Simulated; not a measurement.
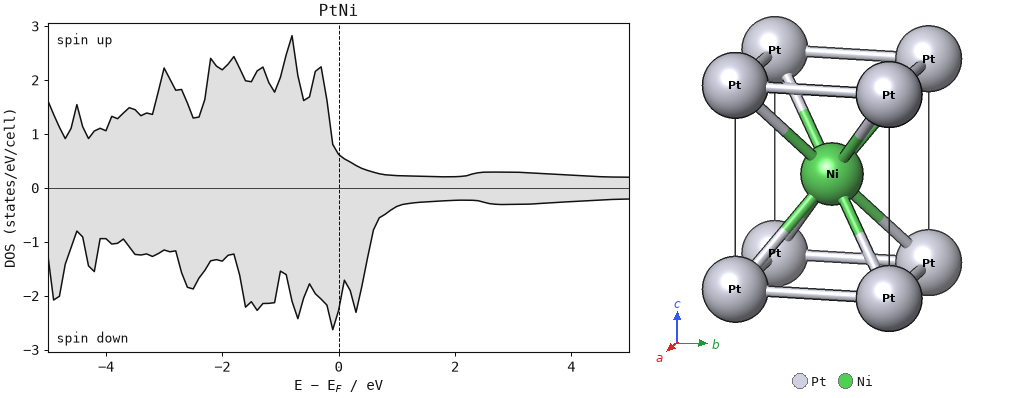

Density of states, beside the structure. Energies are counted from the Fermi level. Spin-down states are drawn negative.

System: PtNi, space group P4/mmm (No. 123), 2 atoms in the cell.

Space group P4/mmm (No. 123). a = 2.710 Å, b = 2.710 Å, c = 3.578 Å, α = 90.00°, β = 90.00°, γ = 90.00°
```csv
atom,site,symmetry,x,y,z
Pt,1a,4/mmm,0.0000,0.0000,0.0000
Ni,1d,4/mmm,0.5000,0.5000,0.5000
```

Computed with an electronic-structure code: PBEsol, all-electron LAPW, collinear spin, ferromagnetic start, no spin-orbit coupling, 10×10×8 k mesh in the self-consistent step, Fermi-Dirac smearing of 0.05 eV.

Metal or insulator, and how many states lie at the Fermi level?

Answer. It is a metal. The density of states at the Fermi level is about 3 per eV and cell (mean within 0.25 eV), or 1.5 per atom.

What do the unequal spin channels mean for the moment?

Answer. The two spin channels differ: the cell has a net moment of 1.1 μB, with spin up in the majority.

How spin-polarised are the states at the Fermi level?

Answer. At the Fermi level spin up gives about 0.81 and spin down about 2.1 states per eV, a polarisation (up − down)/(up + down) of about −0.4.

The density of states comes from the program's own step for it, whose mesh and broadening can differ from those of the self-consistent step. The run ends ferromagnetic, with 1.10 μB a cell. Spin-orbit coupling is left out, which matters for Pt. The magnetic state is the one that this start led to; another may lie lower. The cell is at −5 GPa in this functional. The cell comes from a database of computed structures, and whether it is the stable form of this composition wasn't checked.

The run behind this (2 atoms in its input) took 56 s of wall time on 2 threads of Arm Neoverse V2, with a peak memory of 0.78 GiB. Launch command: `dft run input.yaml --threads 2 --pin off --max-ram 6144MiB --backend cpu --events-out ev --progress --plain --runs-dir out`. The host was shared, so the time is rough. The program was a development build.
